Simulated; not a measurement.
**Geometry relaxation of Al2Ru (part 2 of 2)**

The same run, continued: Al2Ru (slab, 12 atoms in the cell); DFT PBE, scalar-relativistic, plane waves, PAW, no spin polarisation; cutoff 420 eV, 7×7×1 k-mesh, Gaussian smearing of 0.05 eV. The structure derives from a Materials Project entry. The input holds or restrains some coordinates. It belongs to a series of runs on one base structure; here: clean slab, lower half held.

Geometry of the input (Å; fractional positions):
```
4.6716  0.0000  0.0000
-2.2688  4.0837  0.0000
0.0000  0.0000  23.6266
Al 0.1710  0.3290  0.3598
Al 0.8290  0.6710  0.3598
Ru 0.5000  0.0000  0.3598
Al 0.3290  0.6710  0.4533
Al 0.6710  0.3290  0.4533
Ru 0.0000  0.0000  0.4533
Al 0.6710  0.8290  0.5467
Al 0.3290  0.1710  0.5467
Ru 0.0000  0.5000  0.5467
Al 0.8290  0.1710  0.6402
Al 0.1710  0.8290  0.6402
Ru 0.5000  0.5000  0.6402
```

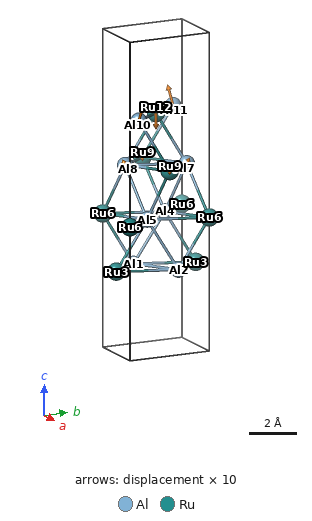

The starting structure with the displacements as orange arrows, magnified 10 times (ball-and-stick view of the cell of the calculation, with the vacuum cut short, seen slightly off an axis). The energy falls by 0.113 eV per cell of the calculation in 4 geometry steps. The largest force component left free by the constraints goes from 1.2 to 0.0011 eV/Å. The largest moves, 0.094 Å, are those of Al10 and Al11. Largest moves by element: Al 0.094 Å, Ru 0.074 Å. The cell doesn't change. Among the contacts that change: Ru9–Al10 2.586 → 2.667 Å, Al7–Ru12 2.586 → 2.510 Å, Al10–Al11 2.689 → 2.758 Å, Al7–Al10 2.614 → 2.668 Å. (Atoms are counted from 1 in the order of the input.)

```
WARN: The output density's exchange-correlation potential varies sharply where the density is thin. Do not read a vacuum level from v_tot or v_xc, or from such a field of the output density. On a cell that repeats whose density bears no net charge and no dipole along the vacuum's axis use v_es (v_loc + v_h of the components); under efield.dipole_correction with no amplitude use v_es + v_field, which holds any external_charges[].barrier, or the levels of the report's work_function block, which leave it out; under a non-zero efield.amplitude the vacuum is tilted and has no level; on a cell that repeats and bears such a dipole with no correction it is tilted too, and efield.dipole_correction with no amplitude gives each side of its ramp a level where efield: is served; in a cell that repeats whose density bears a net charge (total_charge, or a fill off its count) it is curved and has none; of a slab under crystal.periodic whose density bears no net charge use v_es, which has a level on each side, short of where the two are joined; of another it falls or rises all the way out and has none; of a slab beside external_charges read slab_vacuum_level instead, which it has where they leave it neutral. The grid or the basis barely resolves most such structure, and the values can differ between equally converged runs; as a rule a tighter scf.convergence.dr2_threshold does not remove it. Where the density itself ripples (under the LDA too) a higher basis.ecutwfc lessens it. The files hold the spikes' plane waves up to the density's cutoff. Files: v_tot_of_output_density and the like, and their columns of v_z.tsv (output.write_potential); v_xc_of_output_density and the like, and their columns of v_comp_z.tsv (output.write_potential_components). Measured: with its Gaussian average of σ = 0.25 Å subtracted twice, the exchange-correlation potential is over 0.1 eV at 1 of the grid points where the equally averaged density (valence and model cores) is under 1e-3 e/Å³, and 0.101 eV at the most among them, at an averaged density of 1.6e-8 e/Å³. The input density's (outcome.potential() and, of a run that writes arrays, v_tot and v_xc) is over 0.1 eV, so measured, at 133 points of its own thin density, 0.132 eV at the most. See output.write_potential in the manual, Limitations
SCF converged after 6 iterations
Free energy (F): -27818.504244 eV
Harris-Foulkes:  -27818.504244 eV  (|F-HF|=7.36e-8)
Internal energy: -27818.494950 eV  (E = F + TS)
E sigma→0 (E₀):  -27818.499597 eV
Entropy (-TS):   -0.009294 eV (-0.775 meV/atom)
Fermi energy:    2.278050 eV
Dipole field:    D = -0.003391 V/Å  (p = -0.008446 e·Å, saw-weighted, corrected)
Work function:   Φ+ = 4.5142 eV   Φ− = 4.4341 eV
Levels:          The Fermi level and band energies are counted from a zero that moves with the ramp; work functions are not
--- Per-component energies (eV) ---
  E_band       = -1556.264956
  E_kinetic    = 2250.414774
  E_local      = -66650.873523  (includes V_loc(G=0)·N_el)
  E_nonlocal   = 1459.656298
  E_hartree    = 31747.438965
  E_xc         = -1080.414621
  E_vxc        = -1188.570119  (∫ρ·V_xc dr)
  E_paw        = -17585.979311  (= ΣΔE_a)
  E_vpaw       = -921.759039  (= ΣTr[D̂ρ^β])
  E_aug_tail   = -0.000741  (compensation charges beyond the density's cutoff)
  E_efield     = 0.000014  (sawtooth field / dipole correction)
  E_vefield    = -0.002638  (∫n·V_field dr)
  E_ewald      = 22041.263195
  E_smearing   = -0.009294  (= −TS)
  E_closure    = 0.000000  (closes the sum)
  Σ components = -27818.504244   (vs F -27818.504244, Δ=0.00e0)
--- Forces (eV/Å), atoms counted from 1 ---
  atom   1  Al    -0.24925750    -0.12337795    -0.52232991
  atom   2  Al     0.24925750     0.12337795    -0.52232991
  atom   3  Ru     0.00000000     0.00000000     1.01394779
  atom   4  Al     0.00704639     0.07295393    -0.06013374
  atom   5  Al    -0.00704639    -0.07295393    -0.06013374
  atom   6  Ru     0.00000000     0.00000000     0.15287880
  atom   7  Al     0.00047135    -0.00046112     0.00004076
  atom   8  Al    -0.00047135     0.00046112     0.00004076
  atom   9  Ru     0.00000000    -0.00000000    -0.00072973
  atom  10  Al    -0.00110510    -0.00061130    -0.00074873
  atom  11  Al     0.00110510     0.00061130    -0.00074873
  atom  12  Ru     0.00000000     0.00000000     0.00021800
  max |Σ_I F_I| component: 2.84e-5 eV/Å
--- Band table (eV; the first three rows and the last of 25) ---
  k-point 0: bands = ["-69.7904", "-69.7075", "-69.6352", "-69.5638", "-39.8723", "-39.8329", "-39.8028", "-39.7737", "-39.7463", "-39.7137", "-39.6900", "-39.6750", "-39.6407", "-39.6165", "-39.5898", "-39.5881", "-7.7083", "-6.5715", "-5.0240", "-3.6386", "-2.1119", "-2.0054", "-1.6966", "-1.4005", "-0.9586", "-0.8856", "-0.6013", "-0.5609", "-0.4798", "-0.2474", "-0.1026", "0.0023", "0.0936", "0.2456", "0.3756", "0.6025", "0.9245", "0.9952", "1.2571", "1.4627", "1.5768", "1.8700", "2.6971", "2.7832", "3.4659", "3.5262", "4.7452", "4.9569", "5.0081", "5.2284", "5.4021", "5.4422", "5.5397", "5.9263", "5.9478", "5.9517"]
  k-point 1: bands = ["-69.7904", "-69.7075", "-69.6352", "-69.5638", "-39.8725", "-39.8341", "-39.8032", "-39.7720", "-39.7465", "-39.7140", "-39.6900", "-39.6752", "-39.6407", "-39.6165", "-39.5898", "-39.5883", "-7.5166", "-6.3927", "-4.8650", "-3.5192", "-2.5871", "-1.9842", "-1.8760", "-1.6405", "-1.3092", "-1.2420", "-0.6661", "-0.3935", "-0.2187", "-0.1876", "-0.0821", "-0.0007", "0.1726", "0.4905", "0.7415", "0.7917", "0.8144", "0.9993", "1.3157", "1.4770", "1.5791", "1.5843", "2.5049", "2.5096", "2.6635", "2.7387", "4.1267", "4.5511", "5.0303", "5.0973", "5.1688", "5.3614", "5.5690", "5.9084", "6.1922", "6.2615"]
  k-point 2: bands = ["-69.7903", "-69.7075", "-69.6352", "-69.5638", "-39.8728", "-39.8368", "-39.8038", "-39.7684", "-39.7470", "-39.7147", "-39.6899", "-39.6757", "-39.6409", "-39.6165", "-39.5900", "-39.5887", "-6.9579", "-5.8858", "-4.4386", "-3.6413", "-3.2321", "-2.7544", "-2.0748", "-1.8071", "-1.3734", "-1.2513", "-0.8581", "-0.4334", "-0.3791", "-0.3340", "0.1960", "0.2244", "0.2666", "0.4436", "0.6668", "0.8719", "0.9385", "0.9462", "1.2980", "1.4084", "1.5320", "1.5393", "1.8582", "1.9156", "1.9879", "2.3680", "3.7195", "4.1727", "4.3420", "4.5087", "4.5299", "5.5463", "5.6854", "6.2074", "6.6660", "6.7583"]
  k-point 24: bands = ["-69.7903", "-69.7074", "-69.6353", "-69.5638", "-39.8732", "-39.8356", "-39.8049", "-39.7734", "-39.7491", "-39.7143", "-39.6871", "-39.6755", "-39.6416", "-39.6129", "-39.5907", "-39.5886", "-6.4100", "-5.3111", "-4.4373", "-3.8735", "-3.6487", "-2.9116", "-2.1767", "-1.7987", "-1.5328", "-1.3755", "-0.8563", "-0.5427", "-0.3917", "-0.2350", "-0.0868", "0.1479", "0.2767", "0.3859", "0.4650", "0.6220", "0.7233", "0.7897", "0.9381", "1.0439", "1.3774", "1.5931", "1.8283", "1.9159", "2.2941", "2.3790", "3.4492", "3.5812", "4.1655", "4.8644", "5.2524", "5.7034", "5.9423", "6.1724", "6.4147", "6.7609"]
--- Relaxed structure (5 steps of the walk, 5 accepted, 0 SCFs on fresh bases) ---
  F+E_penalty+E_count = -27818.50424404 eV   max|allowed force component| = 1.105e-3 eV/Å
  atoms:
    - { symbol: Al, position: [0.1709883337, 0.3290116663, 0.3597646793] }
    - { symbol: Al, position: [0.8290116663, 0.6709883337, 0.3597646793] }
    - { symbol: Ru, position: [0.5, 0.0, 0.3597646793] }
    - { symbol: Al, position: [0.3290116663, 0.6709883337, 0.45325489309999994] }
    - { symbol: Al, position: [0.6709883337, 0.3290116663, 0.45325489309999994] }
    - { symbol: Ru, position: [0.0, 0.0, 0.45325489309999994] }
    - { symbol: Al, position: [0.6725722817548443, 0.8324419790204449, 0.5477974554330393] }
    - { symbol: Al, position: [0.32742771824515576, 0.1675580209795551, 0.5477974554330393] }
    - { symbol: Ru, position: [-2.7755575615628914e-17, 0.49999999999999994, 0.5460065123803056] }
    - { symbol: Al, position: [0.8373837183196836, 0.17526711496514644, 0.6439452231553571] }
    - { symbol: Al, position: [0.16261628168031644, 0.8247328850348534, 0.6439452231553571] }
    - { symbol: Ru, position: [0.5, 0.49999999999999994, 0.6371073476038752] }
```

### Trajectory as extended XYZ (Å, eV, eV/Å), 5 frames, from step=1 to step=5
```
12
Lattice="4.6716 0.0000 0.0000 -2.2688 4.0837 0.0000 0.0000 0.0000 23.6266" Properties=species:S:1:pos:R:3:forces:R:3 step=1 energy=-27818.39156
Al    0.0523    1.3436    8.5000   -0.2476  -0.1275  -0.6135
Al    2.3505    2.7401    8.5000    0.2476   0.1275  -0.6135
Ru    2.3358    0.0000    8.5000    0.0000   0.0000   1.1981
Al    0.0147    2.7401   10.7089   -0.0236   0.0834  -0.2084
Al    2.3881    1.3436   10.7089    0.0236  -0.0834  -0.2084
Ru    0.0000    0.0000   10.7089    0.0000   0.0000   0.3000
Al    1.2537    3.3854   12.9177    0.0236  -0.0834   0.2084
Al    1.1491    0.6983   12.9177   -0.0236   0.0834   0.2084
Ru   -1.1344    2.0418   12.9177    0.0000   0.0000  -0.3000
Al    3.4849    0.6983   15.1266    0.2476   0.1275   0.6135
Al   -1.0821    3.3854   15.1266   -0.2476  -0.1275   0.6135
Ru    1.2014    2.0418   15.1266    0.0000   0.0000  -1.1981
12
Lattice="4.6716 0.0000 0.0000 -2.2688 4.0837 0.0000 0.0000 0.0000 23.6266" Properties=species:S:1:pos:R:3:forces:R:3 step=2 energy=-27818.45136
Al    0.0523    1.3436    8.5000   -0.2523  -0.1259  -0.5292
Al    2.3505    2.7401    8.5000    0.2523   0.1259  -0.5292
Ru    2.3358    0.0000    8.5000    0.0000   0.0000   1.0072
Al    0.0147    2.7401   10.7089   -0.0690   0.0414  -0.0250
Al    2.3881    1.3436   10.7089    0.0690  -0.0414  -0.0250
Ru    0.0000    0.0000   10.7089    0.0000   0.0000   0.0941
Al    1.2547    3.4063   12.9215   -0.0200   0.0308   0.0485
Al    1.1481    0.6773   12.9215    0.0200  -0.0308   0.0485
Ru   -1.1344    2.0418   12.9349    0.0000   0.0000  -0.7132
Al    3.5075    0.7089   15.2236    0.0606   0.0076  -0.1676
Al   -1.1047    3.3747   15.2236   -0.0606  -0.0076  -0.1676
Ru    1.2014    2.0418   14.9748    0.0000   0.0000   0.9600
12
Lattice="4.6716 0.0000 0.0000 -2.2688 4.0837 0.0000 0.0000 0.0000 23.6266" Properties=species:S:1:pos:R:3:forces:R:3 step=3 energy=-27818.50287
Al    0.0523    1.3436    8.5000   -0.2491  -0.1235  -0.5261
Al    2.3505    2.7401    8.5000    0.2491   0.1235  -0.5261
Ru    2.3358    0.0000    8.5000    0.0000   0.0000   1.0171
Al    0.0147    2.7401   10.7089   -0.0043   0.0706  -0.0734
Al    2.3881    1.3436   10.7089    0.0043  -0.0706  -0.0734
Ru    0.0000    0.0000   10.7089    0.0000   0.0000   0.1353
Al    1.2542    3.3979   12.9367   -0.0042   0.0203  -0.0004
Al    1.1486    0.6857   12.9367    0.0042  -0.0203  -0.0004
Ru   -1.1344    2.0418   12.9024    0.0000   0.0000  -0.0906
Al    3.5094    0.7111   15.2054    0.0412   0.0414   0.0104
Al   -1.1066    3.3726   15.2054   -0.0412  -0.0414   0.0104
Ru    1.2014    2.0418   15.0393    0.0000   0.0000   0.1154
12
Lattice="4.6716 0.0000 0.0000 -2.2688 4.0837 0.0000 0.0000 0.0000 23.6266" Properties=species:S:1:pos:R:3:forces:R:3 step=4 energy=-27818.50354
Al    0.0523    1.3436    8.5000   -0.2496  -0.1229  -0.5201
Al    2.3505    2.7401    8.5000    0.2496   0.1229  -0.5201
Ru    2.3358    0.0000    8.5000    0.0000   0.0000   1.0114
Al    0.0147    2.7401   10.7089    0.0108   0.0725  -0.0443
Al    2.3881    1.3436   10.7089   -0.0108  -0.0725  -0.0443
Ru    0.0000    0.0000   10.7089    0.0000   0.0000   0.1670
Al    1.2527    3.4010   12.9463    0.0037  -0.0150   0.0010
Al    1.1502    0.6826   12.9463   -0.0037   0.0150   0.0010
Ru   -1.1344    2.0418   12.9018    0.0000   0.0000   0.0035
Al    3.5198    0.7204   15.2209   -0.0486  -0.0497  -0.0146
Al   -1.1170    3.3633   15.2209    0.0486   0.0497  -0.0146
Ru    1.2014    2.0418   15.0581    0.0000   0.0000  -0.0258
12
Lattice="4.6716 0.0000 0.0000 -2.2688 4.0837 0.0000 0.0000 0.0000 23.6266" Properties=species:S:1:pos:R:3:forces:R:3 step=5 energy=-27818.50424
Al    0.0523    1.3436    8.5000   -0.2493  -0.1234  -0.5223
Al    2.3505    2.7401    8.5000    0.2493   0.1234  -0.5223
Ru    2.3358    0.0000    8.5000    0.0000   0.0000   1.0139
Al    0.0147    2.7401   10.7089    0.0070   0.0730  -0.0601
Al    2.3881    1.3436   10.7089   -0.0070  -0.0730  -0.0601
Ru    0.0000    0.0000   10.7089    0.0000   0.0000   0.1529
Al    1.2534    3.3994   12.9426    0.0005  -0.0005   0.0000
Al    1.1495    0.6843   12.9426   -0.0005   0.0005   0.0000
Ru   -1.1344    2.0418   12.9003    0.0000   0.0000  -0.0007
Al    3.5143    0.7157   15.2142   -0.0011  -0.0006  -0.0007
Al   -1.1115    3.3679   15.2142    0.0011   0.0006  -0.0007
Ru    1.2014    2.0418   15.0527    0.0000   0.0000   0.0002
```

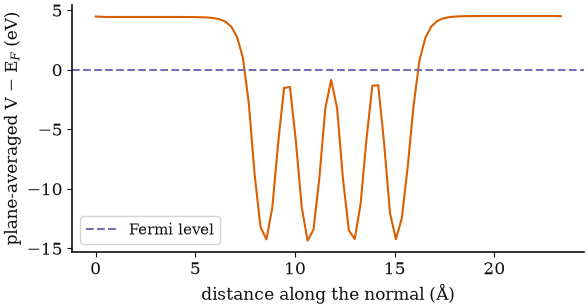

Plane average of the electrostatic potential energy of an electron across the cell, from the Fermi level. The vacuum level lies 4.51 eV above the Fermi level on the upper side and 4.43 eV on the lower.

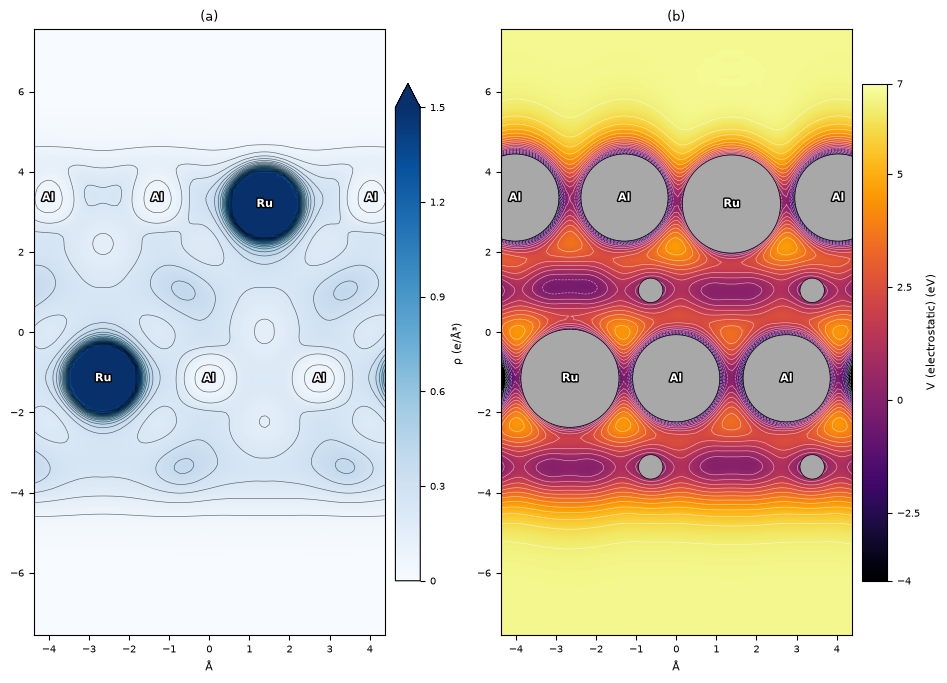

(a) valence pseudo-density; (b) electrostatic potential (local pseudopotential plus Hartree) felt by an electron on the (110) plane of the calculation cell, a cut from vacuum to vacuum. Grey discs, where drawn, cover atomic cores. Atoms in the plane: Al and Ru. Al–Ru (2.65 Å): ρ at the midpoint is about 0.33 e/Å³. Al–Al (2.72 Å): ρ is about 0.23 e/Å³ halfway. The density dies away to nearly zero in the vacuum. The fields are those of the smooth PAW valence density.

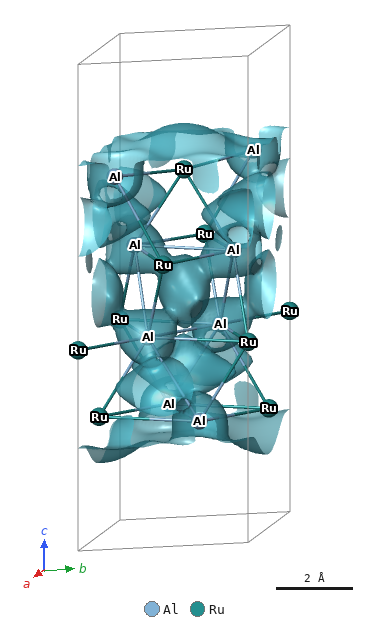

Isosurface of the valence pseudo-density at 0.2 e/Å³ (cyan), seen slightly off an axis. Sticks mark near contacts. At this value the density is joined into sheets; it holds about 90 % of the electrons treated as valence (semicore included). On the grid the lowest density along these lines, outside the cores, is 0.32 e/Å³ (Al–Ru, 2.51 Å), 0.24 e/Å³ (Al–Al, 2.61 Å), 0.29 e/Å³ (Al–Ru, 2.57 Å) and 0.26 e/Å³ (Al–Ru, 2.65 Å).

A run of the PBE relaxation behind this (12 atoms in its input) took 12 min of wall time on one thread of Intel Xeon at 2.5 GHz (Skylake/Cascade Lake), with a peak memory of 0.85 GiB. Launch command: `dft run input.yaml --threads 1 --pin off --max-ram 2560MiB --backend cpu --events-out ev --progress --plain --runs-dir out`. The host was shared, so the time is rough. The program was a development build.
